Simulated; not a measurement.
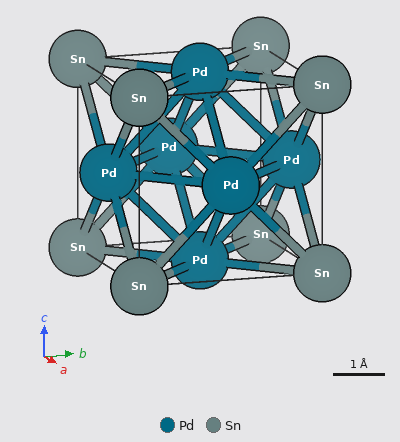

*The input geometry (ball-and-stick view of the cell of the calculation, seen slightly off an axis).*

Near neighbours in the crystal (not all of them lie inside the picture): Pd has 8 Pd at 2.71 Å and 4 Sn at 2.71 Å; Sn has 12 Pd at 2.71 Å.

## Run report: SnPd3, geometry relaxation (part 1 of 2)

SnPd3 (4 atoms in the cell), computed with DFT PBEsol, scalar-relativistic, plane waves, PAW, no spin polarisation.

The structure was made by swapping elements on the sites of another compound; it need not be a known phase. It belongs to a series of runs on one base structure; here: Ge -> Sn, Ni -> Pd on all its sites, cell and atoms relaxed.

## Output
```
Engine: dft, x86_64-unknown-linux-gnu
Pseudopotentials: kind: paw
Pseudopotential: Pd, paw, valence charge 18, recommended cutoff 420 eV (normal), Pd.paw
Pseudopotential: Sn, paw, valence charge 14, recommended cutoff 420 eV (normal), Sn.paw
Functional definition: PBEsol
  exchange = pbesol_x
  correlation = pbesol_c
Crystal: 4 atoms, lattice volume = 56.033 Å³
Basis set: ecut = 420 eV, 1045 PW (Γ), exchange–correlation on 54×54×54 points (8 copies of the dense FFT grid, shifted against one another)
Bands: 41, of which v1, the nominal top of the filled ones, is band 34 counted from 1 (33 counted from 0)
Symmetry: 48 space group operations
Space group: Pm-3m (ITA 221), of the structure as read, at distance tolerance 3.8e-5 Å
k-points: 20 of 216
Non-local potential: Pd, projectors of the file, l = 0: 2, l = 1: 2, l = 2: 2, l = 3: 1
Non-local potential: Sn, projectors of the file, l = 0: 2, l = 1: 2, l = 2: 2, l = 3: 2
PAW form: soft (Blöchl's): semilocal exchange-correlation on the pseudo side does not see the compensation charge
PAW frozen core: Pd, regenerated for the run's functional, and the local potential with it (the file was generated under x = pbe(κ = 0.804, μ = 0.2195149727645171), c = pbe(β = 0.06672455060314922))
PAW frozen core: Sn, regenerated for the run's functional, and the local potential with it (the file was generated under x = pbe(κ = 0.804, μ = 0.2195149727645171), c = pbe(β = 0.06672455060314922))
PAW one-centre angular grid: Pd, 590 points (default); XC on 64 Gauss nodes
PAW one-centre angular grid: Sn, 590 points (default); XC on 64 Gauss nodes
Initial density: superposition of atomic densities (neutral atoms: chi_scale 0, normalization atom), corrected by the library's trained network
Initial wavefunctions: pseudopotential atomic-orbital guess
Functional: x = pbesol(κ = 0.804, μ = 0.12345679012345678), c = pbesol(β = 0.046)
SCF iter   1: F=—  HF=-26671.392387 eV  |F-HF|=—  |Δ(HF+E_count)|=         —  Δρ=1.20e-2  dr2=7.40e-2  ethr=1.77e-3  ⟨swp⟩=6.5  Hψ=3231  notcnv=0  defer=3
preconditioner: auto → Resta (q_TF=auto, 2.818 Å⁻¹)  ε∞=6.7  [insulator: Δε(μ)=0.149 eV  Ē_g=13.810 eV  σ=0.100 eV  W_gap=0.51  n_scr=18 (ndim 8)  ℏωp=32.9 eV  f_vac=0.000  D(μ)=1.94/eV (n_scr^D=18)  ε∞_Penn≈6.7]
SCF iter   2: F=—  HF=-26671.375422 eV  |F-HF|=—  |Δ(HF+E_count)|=   1.70e-2  Δρ=4.27e-3  dr2=8.92e-3  ethr=1.09e-4  ⟨swp⟩=2.4  Hψ=1369  notcnv=0  defer=5
preconditioner: auto → Kerker (q_TF=auto, 2.818 Å⁻¹)  [metal: Δε(μ)=0.031 eV  Ē_g=13.813 eV  σ=0.100 eV  W_gap=0.17  n_scr=18 (ndim 8)  ℏωp=32.9 eV  f_vac=0.000  D(μ)=1.95/eV (n_scr^D=18)]
SCF iter   3: F=—  HF=-26671.373123 eV  |F-HF|=—  |Δ(HF+E_count)|=   2.30e-3  Δρ=9.70e-4  dr2=3.03e-4  ethr=1.31e-5  ⟨swp⟩=2.0  Hψ=1021  notcnv=0  defer=5
SCF iter   4: F=—  HF=-26671.373047 eV  |F-HF|=—  |Δ(HF+E_count)|=   7.63e-5  Δρ=1.39e-4  dr2=1.52e-5  ethr=4.46e-7  ⟨swp⟩=2.3  Hψ=1167  notcnv=0  defer=5
SCF iter   5: F=—  HF=-26671.373019 eV  |F-HF|=—  |Δ(HF+E_count)|=   2.81e-5  Δρ=3.62e-5  dr2=1.17e-6  ethr=2.24e-8  ⟨swp⟩=2.0  Hψ=1066  notcnv=0  defer=5
SCF iter   6: F=—  HF=-26671.373018 eV  |F-HF|=—  |Δ(HF+E_count)|=   4.72e-7  Δρ=1.42e-5  dr2=1.77e-7  ethr=1.47e-10  ⟨swp⟩=9.3  Hψ=3781  notcnv=0
SCF iter   7: F=-26671.373018 eV  HF=-26671.373018 eV  |F-HF|=2.31e-9  |Δ(HF+E_count)|=   5.16e-8  Δρ=2.83e-6  dr2=4.17e-9  ethr=1.47e-10  ⟨swp⟩=4.2  Hψ=2650  notcnv=0
SCF 1 converged in 7 iterations: F = -26671.373018 eV  dr2 = 4.17e-9
  greatest PAW one-centre occupation: 0.999 electrons in one spin orbital (limit 2), on the Pd atom at site 1 (counted from 0), in its partial waves of l = 0
relax step   1: F+E_penalty+E_count = -26671.37301832 eV  Δ(F+E_penalty+E_count) = +0.000e0 eV  max|allowed force component| = 2.314e-28 eV/Å  Δτ_max = 0.0000 Å  P = +27.316 GPa  Ω = 56.033 Å³  (7 SCF iters, dr2 threshold 1.00e-7 eV, accepted)
Crystal: 4 atoms, lattice volume = 64.634 Å³
Basis set: ecut = 420 eV, 1237 PW (Γ), exchange–correlation on 54×54×54 points (8 copies of the dense FFT grid, shifted against one another)
Initial density: handed on by an earlier stage of this run
Initial wavefunctions: those handed on with the density
iter 1 solved again at ethr=6.14e-4 eV; its pass at ethr=3.10e-3 eV (dr2=4.18e-1 eV) is discarded
SCF iter   1: F=—  HF=-26671.937723 eV  |F-HF|=—  |Δ(HF+E_count)|=         —  Δρ=2.06e-2  dr2=4.18e-1  ethr=6.14e-4  ⟨swp⟩=1.4  Hψ=4191  notcnv=0
preconditioner: auto → Kerker (q_TF=auto, 2.751 Å⁻¹)  [metal: Δε(μ)=0.090 eV  Ē_g=12.612 eV  σ=0.100 eV  W_gap=0.45  n_scr=26 (ndim 8)  ℏωp=30.6 eV  f_vac=0.000  D(μ)=1.12/eV (n_scr^D=6)]
SCF iter   2: F=—  HF=-26671.875607 eV  |F-HF|=—  |Δ(HF+E_count)|=   6.21e-2  Δρ=1.10e-2  dr2=1.27e-1  ethr=6.14e-4  ⟨swp⟩=2.0  Hψ=943  notcnv=0
SCF iter   3: F=—  HF=-26671.848655 eV  |F-HF|=—  |Δ(HF+E_count)|=   2.70e-2  Δρ=2.30e-3  dr2=7.60e-3  ethr=1.86e-4  ⟨swp⟩=1.5  Hψ=991  notcnv=0  defer=4
SCF iter   4: F=—  HF=-26671.846702 eV  |F-HF|=—  |Δ(HF+E_count)|=   1.95e-3  Δρ=5.89e-4  dr2=3.85e-4  ethr=1.12e-5  ⟨swp⟩=1.8  Hψ=1045  notcnv=0  defer=4
SCF iter   5: F=—  HF=-26671.846583 eV  |F-HF|=—  |Δ(HF+E_count)|=   1.19e-4  Δρ=1.53e-4  dr2=2.31e-5  ethr=5.66e-7  ⟨swp⟩=2.0  Hψ=1080  notcnv=0  defer=4
SCF iter   6: F=—  HF=-26671.846576 eV  |F-HF|=—  |Δ(HF+E_count)|=   7.35e-6  Δρ=4.90e-5  dr2=9.08e-7  ethr=3.40e-8  ⟨swp⟩=2.0  Hψ=1197  notcnv=0  defer=4
SCF iter   7: F=-26671.846576 eV  HF=-26671.846576 eV  |F-HF|=1.79e-8  |Δ(HF+E_count)|=   3.13e-7  Δρ=1.27e-5  dr2=9.26e-8  ethr=5.88e-10  ⟨swp⟩=7.9  Hψ=3488  notcnv=0
SCF 2 converged in 7 iterations: F = -26671.846576 eV  dr2 = 9.26e-8
  greatest PAW one-centre occupation: 0.999 electrons in one spin orbital (limit 2), on the Pd atom at site 2 (counted from 0), in its partial waves of l = 0
relax step   2: F+E_penalty+E_count = -26671.84657576 eV  Δ(F+E_penalty+E_count) = -4.736e-1 eV  max|allowed force component| = 1.325e-28 eV/Å  Δτ_max = 0.0000 Å  P = -4.859 GPa  Ω = 64.634 Å³  energy of the carried Pulay correction = -6.114e-3 eV  (7 SCF iters, dr2 threshold 4.00e-7 eV, accepted)
Crystal: 4 atoms, lattice volume = 63.170 Å³
iter 1 solved again at ethr=1.89e-5 eV; its pass at ethr=3.10e-3 eV (dr2=1.28e-2 eV) is discarded
SCF iter   1: F=—  HF=-26671.877883 eV  |F-HF|=—  |Δ(HF+E_count)|=         —  Δρ=3.72e-3  dr2=1.21e-2  ethr=1.89e-5  ⟨swp⟩=1.2  Hψ=3550  notcnv=0
preconditioner: auto → Resta (q_TF=auto, 2.762 Å⁻¹)  ε∞=6.8  [insulator: Δε(μ)=0.420 eV  Ē_g=12.816 eV  σ=0.100 eV  W_gap=0.53  n_scr=26 (ndim 8)  ℏωp=31.0 eV  f_vac=0.000  D(μ)=2.10/eV (n_scr^D=18)  ε∞_Penn≈6.8]
SCF iter   2: F=—  HF=-26671.875968 eV  |F-HF|=—  |Δ(HF+E_count)|=   1.92e-3  Δρ=1.75e-3  dr2=2.86e-3  ethr=1.78e-5  ⟨swp⟩=1.0  Hψ=820  notcnv=0
preconditioner: auto → Kerker (q_TF=auto, 2.762 Å⁻¹)  [metal: Δε(μ)=0.018 eV  Ē_g=12.805 eV  σ=0.100 eV  W_gap=0.10  n_scr=26 (ndim 8)  ℏωp=31.0 eV  f_vac=0.000  D(μ)=2.05/eV (n_scr^D=18)]
SCF iter   3: F=—  HF=-26671.875354 eV  |F-HF|=—  |Δ(HF+E_count)|=   6.14e-4  Δρ=4.04e-4  dr2=2.01e-4  ethr=4.20e-6  ⟨swp⟩=1.4  Hψ=830  notcnv=0
SCF iter   4: F=—  HF=-26671.875317 eV  |F-HF|=—  |Δ(HF+E_count)|=   3.72e-5  Δρ=9.01e-5  dr2=6.39e-6  ethr=2.95e-7  ⟨swp⟩=2.0  Hψ=1045  notcnv=0
iter 5 did not close the SCF: its close was put off for the readings that it lacked (scf_convergence_deferred on its scf_iter line)
SCF iter   5: F=-26671.875315 eV  HF=-26671.875315 eV  |F-HF|=2.61e-7  |Δ(HF+E_count)|=   1.73e-6  Δρ=1.94e-5  dr2=3.37e-7  ethr=9.39e-9  ⟨swp⟩=2.1  Hψ=1117  notcnv=0
SCF iter   6: F=-26671.875315 eV  HF=-26671.875315 eV  |F-HF|=6.10e-9  |Δ(HF+E_count)|=   7.71e-8  Δρ=4.35e-6  dr2=8.37e-9  ethr=4.96e-10  ⟨swp⟩=3.1  Hψ=3144  notcnv=0
SCF 3 converged in 6 iterations: F = -26671.875315 eV  dr2 = 8.37e-9
relax step   3: F+E_penalty+E_count = -26671.87531492 eV  Δ(F+E_penalty+E_count) = -2.874e-2 eV  max|allowed force component| = 9.598e-30 eV/Å  Δτ_max = 0.0000 Å  P = -1.133 GPa  Ω = 63.170 Å³  energy of the carried Pulay correction = -5.136e-3 eV  (6 SCF iters, dr2 threshold 4.00e-7 eV, accepted)
Crystal: 4 atoms, lattice volume = 62.738 Å³
iter 1 solved again at ethr=1.48e-6 eV; its pass at ethr=3.10e-3 eV (dr2=1.01e-3 eV) is discarded
SCF iter   1: F=—  HF=-26671.877291 eV  |F-HF|=—  |Δ(HF+E_count)|=         —  Δρ=1.11e-3  dr2=1.06e-3  ethr=1.48e-6  ⟨swp⟩=2.2  Hψ=3562  notcnv=0
preconditioner: auto → Resta (q_TF=auto, 2.765 Å⁻¹)  ε∞=6.8  [insulator: Δε(μ)=0.425 eV  Ē_g=12.873 eV  σ=0.100 eV  W_gap=0.52  n_scr=26 (ndim 8)  ℏωp=31.1 eV  f_vac=0.000  D(μ)=2.07/eV (n_scr^D=18)  ε∞_Penn≈6.8]
SCF iter   2: F=—  HF=-26671.877124 eV  |F-HF|=—  |Δ(HF+E_count)|=   1.67e-4  Δρ=5.19e-4  dr2=2.48e-4  ethr=1.48e-6  ⟨swp⟩=1.0  Hψ=820  notcnv=0
SCF iter   3: F=—  HF=-26671.877055 eV  |F-HF|=—  |Δ(HF+E_count)|=   6.90e-5  Δρ=1.11e-4  dr2=1.39e-5  ethr=3.65e-7  ⟨swp⟩=1.5  Hψ=834  notcnv=0
iter 4 did not close the SCF: its close was put off for the readings that it lacked (scf_convergence_deferred on its scf_iter line)
SCF iter   4: F=-26671.877052 eV  HF=-26671.877052 eV  |F-HF|=7.45e-8  |Δ(HF+E_count)|=   3.00e-6  Δρ=2.06e-5  dr2=1.79e-7  ethr=2.04e-8  ⟨swp⟩=2.0  Hψ=1079  notcnv=0
iter 5 did not close the SCF: its close was put off for the readings that it lacked (scf_convergence_deferred on its scf_iter line)
SCF iter   5: F=-26671.877052 eV  HF=-26671.877052 eV  |F-HF|=6.00e-9  |Δ(HF+E_count)|=   3.15e-8  Δρ=3.19e-6  dr2=7.60e-9  ethr=2.63e-10  ⟨swp⟩=2.3  Hψ=1202  notcnv=0
SCF iter   6: F=-26671.877052 eV  HF=-26671.877052 eV  |F-HF|=3.02e-10  |Δ(HF+E_count)|=   2.00e-9  Δρ=9.07e-7  dr2=2.50e-10  ethr=1.12e-11  ⟨swp⟩=1.5  Hψ=2142  notcnv=0
SCF 4 converged in 6 iterations: F = -26671.877052 eV  dr2 = 2.50e-10
  greatest PAW one-centre occupation: 0.999 electrons in one spin orbital (limit 2), on the Pd atom at site 0 (counted from 0), in its partial waves of l = 0
relax step   4: F+E_penalty+E_count = -26671.87705183 eV  Δ(F+E_penalty+E_count) = -1.737e-3 eV  max|allowed force component| = 2.038e-29 eV/Å  Δτ_max = 0.0000 Å  P = +0.070 GPa  Ω = 62.738 Å³  energy of the carried Pulay correction = -4.842e-3 eV  (6 SCF iters, dr2 threshold 4.00e-7 eV, accepted)
Initial wavefunctions: pseudopotential atomic-orbital guess (no wavefunctions were taken with the density)
iter 1 solved again at ethr=1.65e-8 eV; its pass at ethr=3.10e-3 eV (dr2=1.12e-5 eV) is discarded
SCF iter   1: F=—  HF=-26671.880903 eV  |F-HF|=—  |Δ(HF+E_count)|=         —  Δρ=4.87e-4  dr2=4.35e-6  ethr=1.65e-8  ⟨swp⟩=3.9  Hψ=5387  notcnv=0
preconditioner: auto → Kerker (q_TF=auto, 2.765 Å⁻¹)  [metal: Δε(μ)=0.002 eV  Ē_g=12.860 eV  σ=0.100 eV  W_gap=0.01  n_scr=26 (ndim 8)  ℏωp=31.1 eV  f_vac=0.000  D(μ)=2.04/eV (n_scr^D=18)]
SCF iter   2: F=—  HF=-26671.880982 eV  |F-HF|=—  |Δ(HF+E_count)|=   7.83e-5  Δρ=2.49e-4  dr2=1.27e-6  ethr=6.39e-9  ⟨swp⟩=2.0  Hψ=920  notcnv=0
SCF iter   3: F=—  HF=-26671.881008 eV  |F-HF|=—  |Δ(HF+E_count)|=   2.62e-5  Δρ=2.03e-5  dr2=4.83e-8  ethr=1.87e-9  ⟨swp⟩=1.9  Hψ=866  notcnv=0
SCF iter   4: F=—  HF=-26671.881008 eV  |F-HF|=—  |Δ(HF+E_count)|=   1.25e-7  Δρ=3.51e-6  dr2=4.32e-9  ethr=7.10e-11  ⟨swp⟩=2.0  Hψ=950  notcnv=0
iter 5 did not close the SCF: its close was put off for the readings that it lacked (scf_convergence_deferred on its scf_iter line)
SCF iter   5: F=-26671.881008 eV  HF=-26671.881008 eV  |F-HF|=2.40e-10  |Δ(HF+E_count)|=   2.16e-9  Δρ=5.55e-7  dr2=2.79e-10  ethr=6.35e-12  ⟨swp⟩=2.0  Hψ=1057  notcnv=0
SCF iter   6: F=-26671.881008 eV  HF=-26671.881008 eV  |F-HF|=2.91e-11  |Δ(HF+E_count)|=  1.02e-10  Δρ=2.33e-7  dr2=4.48e-11  ethr=1.00e-12  ⟨swp⟩=2.2  Hψ=2684  notcnv=0
SCF 5 converged in 6 iterations: F = -26671.881008 eV  dr2 = 4.48e-11
relax step   5: F+E_penalty+E_count = -26671.88100811 eV  Δ(F+E_penalty+E_count) = -3.956e-3 eV  max|allowed force component| = 1.026e-29 eV/Å  Δτ_max = 0.0000 Å  P = +0.070 GPa  Ω = 62.738 Å³  stress off target by 6.97e-2 GPa  SCF on the basis re-selected at this cell (its energy is not comparable with the rows above)  (6 SCF iters)
```

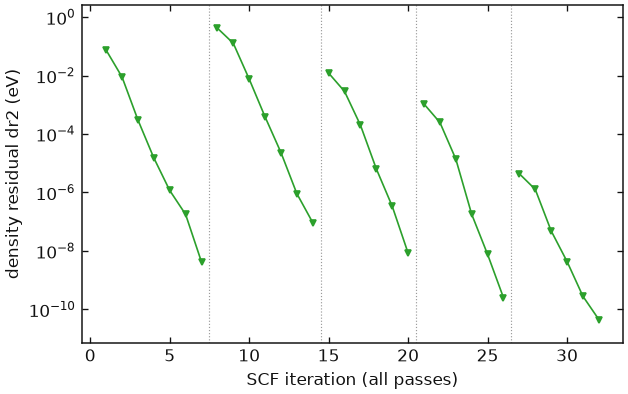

*Convergence of the self-consistent field: density residual dr2 against the SCF iteration. The dotted lines part the SCF passes of the relaxation: geometry steps, rejected trials and re-solves on a re-selected basis.*

The 5 passes take 6 to 7 iterations each, 32 in all.

Time and hardware: the PBEsol cell relaxation behind this (4 atoms in its input) took 20 s on one thread of Intel Xeon Platinum 8259CL (Skylake/Cascade Lake), with a peak memory of 0.42 GiB. Command: `dft run input.yaml --threads 1 --pin off --max-ram 2560MiB --backend cpu --events-out ev --progress --plain --runs-dir out`. The host was shared, so the time is rough. The program was a development build.
